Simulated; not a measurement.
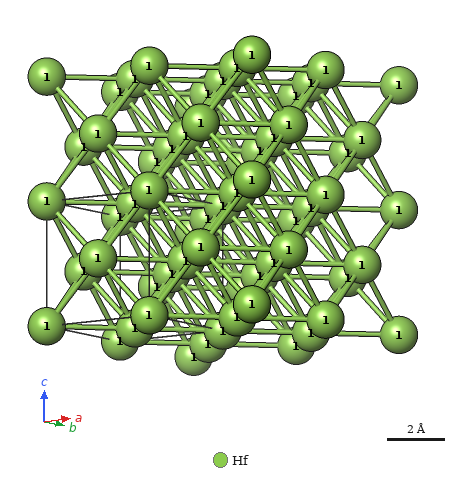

Reference structure: a symmetric starting cell of Hf. Style: ball-and-stick. Shown: the conventional cell (4 times the calculation's cell), repeated 2 × 2 × 2 with one cell outlined, from a free direction. Lengths and directions refer to the drawn axes.

These are results of an electronic-structure code, DFT PBEsol, scalar-relativistic, plane waves, PAW, not measurements. Set-up: plane-wave cutoff 420 eV; k-point mesh 16 × 16 × 16; occupations gaussian; smearing width 0.1 eV; no spin polarisation.

Now this is done to it. All lengths are scaled by +4.0 % (volume +12.6 %), the atoms keeping their fractional coordinates. No relaxation follows. The starting cell wasn't computed here and needn't be at equilibrium, so the pressure needn't be due to the change alone.

Input
```yaml
crystal:
  lattice:
    - [0.0, 2.3098434, 2.3098434]
    - [2.3098434, 0.0, 2.3098434]
    - [2.3098434, 2.3098434, 0.0]
  atoms:
    - { symbol: Hf, position: [0.0, 0.0, 0.0] }
basis:
  ecutwfc: 420
kpoints:
  mp_grid: { grid: [16, 16, 16] }
hamiltonian:
  xc: pbesol
scf:
  occupations: { method: gaussian, width: 0.1 }
output:
  forces: true
  stress: true
  eigenvalues: true
```

Run as
```bash
dft run input.yaml --threads 1 --pin off --max-ram 1331MiB --backend cpu --events-out ev --progress --plain --runs-dir out
```

Question: What does the calculation give for the changed structure?

Answer: Near-neighbour distances before and after: Hf–Hf 3.140 → 3.267 Å. The space group stays Fm-3m (No. 225). The pressure is −11.4 GPa (not all of it need come from the change, since the unchanged cell can be under pressure at this level too). All forces vanish by symmetry.

The changed structure in the same view:

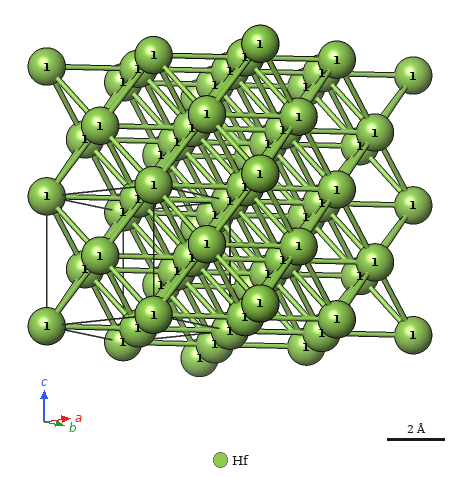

The PBEsol single point behind this took 5.1 s (wall time) on one thread (processor not recorded). The program was a development build.
